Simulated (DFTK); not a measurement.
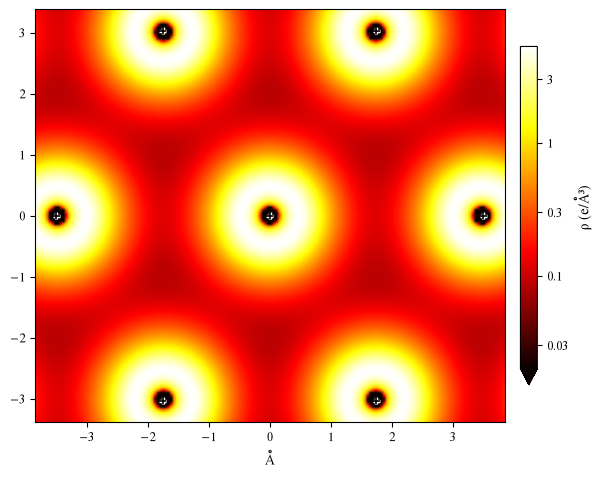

The valence charge density (pseudo) on a plane through atoms (crosses mark nuclei in the plane).

Method: Kohn-Sham DFT of a periodic cell, PBEsol, dojo.nc.sr.PBEsol.v0_4_1.standard.upf (DFTK).

Candidates:
A. WS2, a = 3.16 Å, b = 3.16 Å, c = 18.49 Å, α = 90.00°, β = 90.00°, γ = 120.00°. Space group R3m; not relaxed (largest force 0.6 eV/Å).
B. Pb, a = 4.95 Å, b = 4.95 Å, c = 4.95 Å, α = 90.00°, β = 90.00°, γ = 90.00°. Space group Fm-3m.
C. TaN, a = 4.42 Å, b = 4.42 Å, c = 4.42 Å, α = 90.00°, β = 90.00°, γ = 90.00°. Space group Fm-3m; a cell that goes back to a database of computed crystals (as listed there, or changed since), not necessarily the ambient phase; computed pressure about −11 GPa in this cell.

**Which system is this?**

Candidate B: Pb on the (111) plane of the conventional cell, which holds Pb. Pb–Pb (3.50 Å): ρ is about 0.12 e/Å³ halfway.

Time and hardware: 3 timed runs behind this (PBEsol single point) needed 91 s to 28 min of wall time each, on one thread of AMD EPYC 7R43 (Zen 3) or Intel Xeon 6975P-C (Granite Rapids). Launch command: `julia --threads=1 run.jl`. The hosts were shared with other jobs, which can slow a run.
